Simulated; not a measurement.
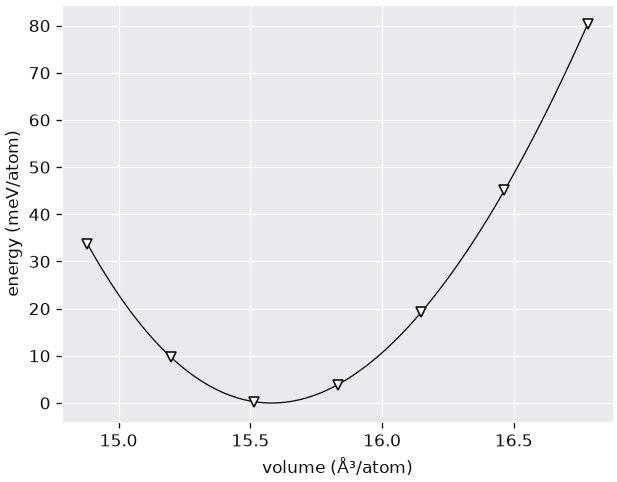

The picture above shows the energy against volume for MoW, space group Cmmm (No. 65).

Structure:
```yaml
crystal:
  lattice:
    - [1.57928, -2.23430, 0.00000]
    - [1.57928, 2.23430, 0.00000]
    - [0.00000, 0.00000, 4.48659]
  atoms:
    - { symbol: W, position: [0.50000, 0.50000, 0.50000] }
    - { symbol: Mo, position: [0.00000, 0.00000, 0.00000] }
```

Calculation: plane-wave DFT, no spin polarisation; energies at scaled volumes of the given cell, shape and fractions fixed, counted from the fit's minimum, third-order Birch-Murnaghan fit. Level: PBE0.

- k mesh: 6×6×4
- occupations: Fermi–Dirac
- smearing width: 0.05 eV
- potentials: built-in PAW
- wave cutoff: 420 eV
- density cutoff: 1680 eV

This calculation gives: equilibrium volume 15.58 Å³/atom and bulk modulus 318 GPa.

Now Mo is replaced by Ti on all its sites, which gives TiW in the same structure. How do these quantities change?

The equilibrium volume rises from 15.58 to 15.99 Å³/atom (+2.6 %) and the bulk modulus falls from 318 to 233 GPa (−27 %).

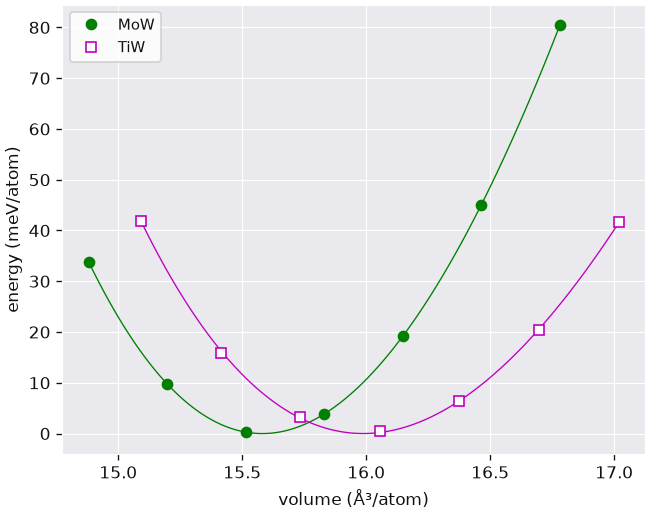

The two results together.

For both, limits of the calculation: coarse k mesh; the atomic fractions, and in a volume scan the shape, are frozen while scaling, which makes layered, chain and framework solids too stiff.

V0 and the bulk modulus come from third-order Birch–Murnaghan fits.

Cost: of two timed runs behind this (PBE0 equation of state; inputs of 2 atoms), the shorter took 5 min of wall time and the longer 5.4 min, on 2 threads of AMD EPYC 7R13 (Zen 3) or Intel Xeon at 2.7 GHz. The hosts were shared, and the program was a development build.
